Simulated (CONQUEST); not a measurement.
# Run report: AlAs, single-point calculation (part 2 of 2)

AlAs (4 atoms in the cell); Kohn-Sham DFT of a periodic cell, PBE, PseudoDojo NC PBE, no spin polarisation (CONQUEST 1.3); 1×1×1 k-mesh. The structure derives from an entry of the Crystallography Open Database. It belongs to a series of runs on one base structure; here: atoms moved at random by about 0.05 A. The settings are looser than a standard set-up, so the numbers are not reference values.

Geometry of the input (Å; fractional positions):
```
4.0028  0.0000  0.0000
0.0000  4.0028  0.0000
0.0000  0.0000  5.6608
As 0.4872  0.9977  0.7496
As 0.9872  0.4977  0.2496
Al 0.4987  0.5044  0.4927
Al 0.9987  0.0044  0.9927
```

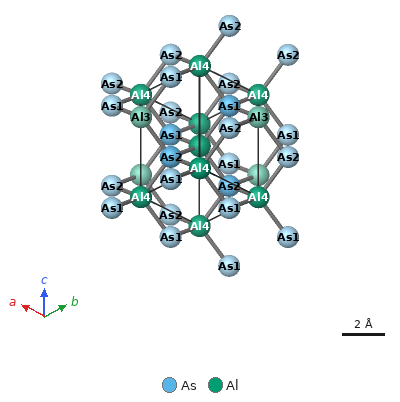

*The structure (ball-and-stick view of the cell of the calculation, seen at an oblique angle; neighbours outside the cell are drawn fainter; atoms are numbered from 1 in the order of the input).*

### Output, continued
```
    earlyDM: starting
    earlyDM: iteration:   1 Energy:       -34.810174 Ha Residual:     0.283272E-02
    earlyDM: dE        -0.000089 Ha linearity:         0.010144
    earlyDM: iteration:   2 Energy:       -34.810263 Ha Residual:     0.279513E-02
    earlyDM: transition to lateDM after   2 iterations
    lateDM:  iteration:   1 Energy:       -34.810263 Ha Residual:     0.196130E-02
    lateDM: R2 is     0.439230E-01
    lateDM: Residual before electron gradient correction:     0.254199E-02
    lateDM: New residual:     0.166275E-02
    lateDM:  iteration:   2 Energy:       -34.811765 Ha Residual:     0.166275E-02
    lateDM: R2 is     0.385110E-01
    lateDM: Residual before electron gradient correction:     0.269284E-02
    lateDM: New residual:     0.881208E-03
    lateDM:  iteration:   3 Energy:       -34.815710 Ha Residual:     0.881208E-03
    lateDM: R2 is     0.341954E-01
    lateDM: Residual before electron gradient correction:     0.276022E-02
    lateDM: New residual:     0.648876E-03
    lateDM:  iteration:   4 Energy:       -34.816635 Ha Residual:     0.648876E-03
    lateDM: R2 is     0.278631E-01
    lateDM: Residual before electron gradient correction:     0.209955E-02
    lateDM: New residual:     0.313120E-03
    lateDM:  iteration:   5 Energy:       -34.817653 Ha Residual:     0.313120E-03
    lateDM: R2 is     0.169517E-01
    lateDM: Residual before electron gradient correction:     0.188565E-02
    lateDM: New residual:     0.188149E-03
    lateDM:  iteration:   6 Energy:       -34.817909 Ha Residual:     0.188149E-03
    lateDM: R2 is     0.152807E-01
    lateDM: Residual before electron gradient correction:     0.173587E-02
    lateDM: New residual:     0.141072E-03
    lateDM:  iteration:   7 Energy:       -34.818008 Ha Residual:     0.141072E-03
    lateDM: R2 is     0.114185E-01
    lateDM: Residual before electron gradient correction:     0.156210E-02
    lateDM: New residual:     0.102900E-03
    lateDM:  iteration:   8 Energy:       -34.818121 Ha Residual:     0.102900E-03
    lateDM: R2 is     0.957671E-02
    lateDM: Residual before electron gradient correction:     0.145463E-02
    lateDM: New residual:     0.725769E-04
    lateDM:  iteration:   9 Energy:       -34.818225 Ha Residual:     0.725769E-04
    lateDM: R2 is     0.894871E-02
    lateDM: Residual before electron gradient correction:     0.145460E-02
    lateDM: New residual:     0.451228E-04
    lateDM:  iteration:  10 Energy:       -34.818307 Ha Residual:     0.451228E-04
    lateDM: R2 is     0.716348E-02
    lateDM: Residual before electron gradient correction:     0.149245E-02
    lateDM: New residual:     0.328226E-04
    lateDM:  iteration:  11 Energy:       -34.818341 Ha Residual:     0.328226E-04
    lateDM: R2 is     0.569548E-02
    lateDM: Residual before electron gradient correction:     0.159905E-02
    lateDM: New residual:     0.222712E-04
    lateDM:  iteration:  12 Energy:       -34.818372 Ha Residual:     0.222712E-04
    lateDM: R2 is     0.492304E-02
    lateDM: Residual before electron gradient correction:     0.167641E-02
    lateDM: New residual:     0.175172E-04
    lateDM:  iteration:  13 Energy:       -34.818387 Ha Residual:     0.175172E-04
    lateDM: R2 is     0.412713E-02
    lateDM: Residual before electron gradient correction:     0.178448E-02
    lateDM: New residual:     0.122364E-04
    lateDM:  iteration:  14 Energy:       -34.818407 Ha Residual:     0.122364E-04
    lateDM: R2 is     0.344858E-02
    lateDM: Residual before electron gradient correction:     0.182891E-02
    lateDM: New residual:     0.859036E-05
    lateDM:  iteration:  15 Energy:       -34.818420 Ha Residual:     0.859036E-05
    lateDM: R2 is     0.337284E-02
    lateDM: Residual before electron gradient correction:     0.183198E-02
    lateDM: New residual:     0.596831E-05
    lateDM:  iteration:  16 Energy:       -34.818428 Ha Residual:     0.596831E-05
    lateDM: R2 is     0.230752E-02
    lateDM: Residual before electron gradient correction:     0.181114E-02
    lateDM: New residual:     0.338256E-05
    lateDM:  iteration:  17 Energy:       -34.818436 Ha Residual:     0.338256E-05
    lateDM: R2 is     0.187045E-02
    lateDM: Residual before electron gradient correction:     0.177932E-02
    lateDM: New residual:     0.193978E-05
    lateDM:  iteration:  18 Energy:       -34.818439 Ha Residual:     0.193978E-05
    lateDM: R2 is     0.176577E-02
    lateDM: Residual before electron gradient correction:     0.176567E-02
    lateDM: New residual:     0.112617E-05
    lateDM:  iteration:  19 Energy:       -34.818441 Ha Residual:     0.112617E-05
    lateDM: R2 is     0.117149E-02
    lateDM: Residual before electron gradient correction:     0.175935E-02
    lateDM: New residual:     0.898859E-06

    lateDM: reached residual of     0.898859E-06 after  19 iterations

          Harris-Foulkes Energy            :      -216.652308799387640 Ha
          (TS=0 as O(N) or entropic contribution is negligible)
          DFT Total Energy                 :      -216.651736263248893 Ha
          Total number of electrons        :        36.000012428405689
    PulayMixSC: Pulay iteration     2 residual:              0.66379E-03

    FindDM: tol:    0.0000010000  number of L iterations:    60

    earlyDM: starting
    earlyDM: iteration:   1 Energy:       -34.744951 Ha Residual:     0.175518E-02
    earlyDM: dE        -0.000002 Ha linearity:         0.010029
    earlyDM: iteration:   2 Energy:       -34.744953 Ha Residual:     0.175255E-02
    earlyDM: transition to lateDM after   2 iterations
    lateDM:  iteration:   1 Energy:       -34.744953 Ha Residual:     0.376615E-04
    lateDM: R2 is     0.608298E-02
    lateDM: Residual before electron gradient correction:     0.173520E-02
    lateDM: New residual:     0.331619E-04
    lateDM:  iteration:   2 Energy:       -34.744974 Ha Residual:     0.331619E-04
    lateDM: R2 is     0.553844E-02
    lateDM: Residual before electron gradient correction:     0.183190E-02
    lateDM: New residual:     0.226533E-04
    lateDM:  iteration:   3 Energy:       -34.745038 Ha Residual:     0.226533E-04
    lateDM: R2 is     0.721922E-02
    lateDM: Residual before electron gradient correction:     0.188878E-02
    lateDM: New residual:     0.127796E-04
    lateDM:  iteration:   4 Energy:       -34.745080 Ha Residual:     0.127796E-04
    lateDM: R2 is     0.348796E-02
    lateDM: Residual before electron gradient correction:     0.191036E-02
    lateDM: New residual:     0.793045E-05
    lateDM:  iteration:   5 Energy:       -34.745095 Ha Residual:     0.793045E-05
    lateDM: R2 is     0.331567E-02
    lateDM: Residual before electron gradient correction:     0.188326E-02
    lateDM: New residual:     0.475558E-05
    lateDM:  iteration:   6 Energy:       -34.745103 Ha Residual:     0.475558E-05
    lateDM: R2 is     0.229681E-02
    lateDM: Residual before electron gradient correction:     0.185108E-02
    lateDM: New residual:     0.323651E-05
    lateDM:  iteration:   7 Energy:       -34.745106 Ha Residual:     0.323651E-05
    lateDM: R2 is     0.193254E-02
    lateDM: Residual before electron gradient correction:     0.183229E-02
    lateDM: New residual:     0.246200E-05
    lateDM:  iteration:   8 Energy:       -34.745108 Ha Residual:     0.246200E-05
    lateDM: R2 is     0.149355E-02
    lateDM: Residual before electron gradient correction:     0.182414E-02
    lateDM: New residual:     0.183704E-05
    lateDM:  iteration:   9 Energy:       -34.745111 Ha Residual:     0.183704E-05
    lateDM: R2 is     0.134670E-02
    lateDM: Residual before electron gradient correction:     0.182085E-02
    lateDM: New residual:     0.139162E-05
    lateDM:  iteration:  10 Energy:       -34.745112 Ha Residual:     0.139162E-05
    lateDM: R2 is     0.129681E-02
    lateDM: Residual before electron gradient correction:     0.182560E-02
    lateDM: New residual:     0.838093E-06

    lateDM: reached residual of     0.838093E-06 after  10 iterations

          Harris-Foulkes Energy            :      -216.651987802194782 Ha
          (TS=0 as O(N) or entropic contribution is negligible)
          DFT Total Energy                 :      -216.651981386250895 Ha
          Total number of electrons        :        36.000018928692882
    PulayMixSC: Pulay iteration     3 residual:              0.25276E-03

    FindDM: tol:    0.0000010000  number of L iterations:    60

    earlyDM: starting
    earlyDM: iteration:   1 Energy:       -34.832171 Ha Residual:     0.183611E-02
    earlyDM: dE        -0.000000 Ha linearity:         0.009366
    earlyDM: iteration:   2 Energy:       -34.832171 Ha Residual:     0.183580E-02
    earlyDM: transition to lateDM after   2 iterations
    lateDM:  iteration:   1 Energy:       -34.832171 Ha Residual:     0.172666E-05
    lateDM: R2 is     0.127767E-02
    lateDM: Residual before electron gradient correction:     0.183801E-02
    lateDM: New residual:     0.144354E-05
    lateDM:  iteration:   2 Energy:       -34.832171 Ha Residual:     0.144354E-05
    lateDM: R2 is     0.120300E-02
    lateDM: Residual before electron gradient correction:     0.185394E-02
    lateDM: New residual:     0.111350E-05
    lateDM:  iteration:   3 Energy:       -34.832172 Ha Residual:     0.111350E-05
    lateDM: R2 is     0.106629E-02
    lateDM: Residual before electron gradient correction:     0.186472E-02
    lateDM: New residual:     0.831116E-06

    lateDM: reached residual of     0.831116E-06 after   3 iterations

          Harris-Foulkes Energy            :      -216.651983921917008 Ha
          (TS=0 as O(N) or entropic contribution is negligible)
          DFT Total Energy                 :      -216.651983676976585 Ha
          Total number of electrons        :        36.000023055447443
    PulayMixSC: Pulay iteration     4 residual:              0.55276E-05
    PulayMixSC: Reached SCF tolerance of  0.55276E-05 after      4 iterations
      | Number of electrons      =        36.000023
      |* band energy as 2Tr[K.H] =       -34.832172669530777 Ha
      |  screened ion-ion energy =      -165.212796247452189 Ha
      |  Ha correction           =        -1.196856494568244 Ha
      |  XC correction           =       -15.409983075239174 Ha
      |* Harris-Foulkes energy   =      -216.651983921917008 Ha
      |* DFT total energy        =      -216.651983676976585 Ha
      |  estimated accuracy      =        -0.000000244940423 Ha

    force: Forces on atoms (Ha/a0)
    force:  Atom   X              Y              Z
    force:     1   0.0133654254   0.0060518220  -0.0107245454
    force:     2   0.0133628745   0.0060501079  -0.0107300449
    force:     3  -0.0131338919  -0.0062144580   0.0105678762
    force:     4  -0.0131344350  -0.0062119873   0.0105674751

    force: Maximum force :        0.01336543(Ha/a0) on atom         1 in x direction
    force: Force Residual:        0.01807036 Ha/a0
    force: Total stress:        -20.59265554     0.06902411     2.33223826 GPa
                             0.06892672   -16.71006085    -1.14491077
                             2.33229201    -1.14489383   -18.57813489
    force: Average pressure:     18.62695042 GPa

    force: Finished force
    get_E_and_F: Change in energy during last step of electronic optimisation:  0.38803E-05

    BIBLIOGRAPHY: Please consider citing the following references in the conquest.bib file

    CONQUEST:         Bowler2002pt, Miyazaki2004, Nakata2020
    Basis:            Bowler2019
    DM:               Bowler:1999if, Bowler2001, Bowler2010
    Pseudopotentials: Hamann2013, Bowler2019
    XC functional:    Perdew1996

    Warnings written to file Conquest_warnings; please check
```

### Key numbers

| quantity | value |
| --- | --- |
| outcome | converged |
| space group (tolerance 0.01 Å) | P1 (1) |
| electrons treated | 36 |
| free energy | −5895.4008 eV |
| pressure | 18.63 GPa |
| largest force (length of the vector) | 0.935 eV/Å |

### Remarks

Settings noted for this run: atoms moved at random by about 0.05 A. The settings depart from the standard set-up of this series, which can bear on the numbers. Further notes kept with the run: set_dimensions: S range greater than L ! 17.019398162250 8.000000000000. Points of doubt noted for this run: small atomic basis.

Hardware: one thread of Intel Xeon Platinum 8259CL (Skylake/Cascade Lake). The host was shared with other jobs.
